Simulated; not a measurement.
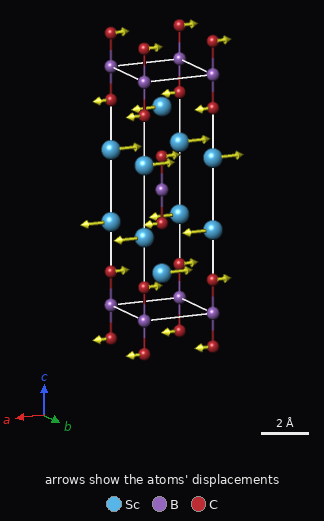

The lowest optical mode of solid Sc2BC2, space group I4/mmm (No. 139), at the zone centre. The yellow arrows give the relative displacements of the atoms. Style: ball-and-stick. Shown: the conventional cell (2 times the calculation's cell), from a free direction. Lengths and directions refer to the drawn axes. Only the shorter bonds are drawn.

All numbers below come from an electronic-structure code, DFT LDA, scalar-relativistic, plane waves, PAW.

The input:
```yaml
crystal:
  lattice:
    - [-1.6341665313, 1.6341665313, 5.2533367882]
    - [1.6341665313, -1.6341665313, 5.2533367882]
    - [1.6341665313, 1.6341665313, -5.2533367882]
  atoms:
    - { symbol: Sc, position: [0.3490904133, 0.3490904133, 0.0] }
    - { symbol: Sc, position: [0.6509095867, 0.6509095867, 0.0] }
    - { symbol: B, position: [0.0, 0.0, 0.0] }
    - { symbol: C, position: [0.1399547151, 0.1399547151, 0.0] }
    - { symbol: C, position: [0.8600452849, 0.8600452849, 0.0] }
basis:
  ecutwfc: 420
kpoints:
  mp_grid: { grid: [16, 16, 16] }
hamiltonian:
  xc: lda
scf:
  occupations: { method: fermi_dirac, width: 0.15 }
output:
  eigenvalues: true
phonons:
  method: dfpt
  eigenvectors: true
```

Command:
```bash
dft run input.yaml --threads 1 --pin off --max-ram 3072MiB --backend cpu --events-out ev --progress --plain --runs-dir out
```

The frequencies depend somewhat on the k-mesh and the smearing.

Is the structure stable against all modes at this point?

Yes: this softest mode has a real frequency, and so have all others here. That speaks for this wave vector alone: the rest of the zone isn't judged here. This is the E_g mode (doubly degenerate; one member of the set is drawn) at 215 cm⁻¹, the lowest optical level, Raman-active by symmetry. The B atoms stay at rest; atoms of one kind move against one another, with no net shift of any sublattice; it mainly bends the C–Sc, B–C bonds; the kinetic energy is shared as Sc 91 %, C 9 %.
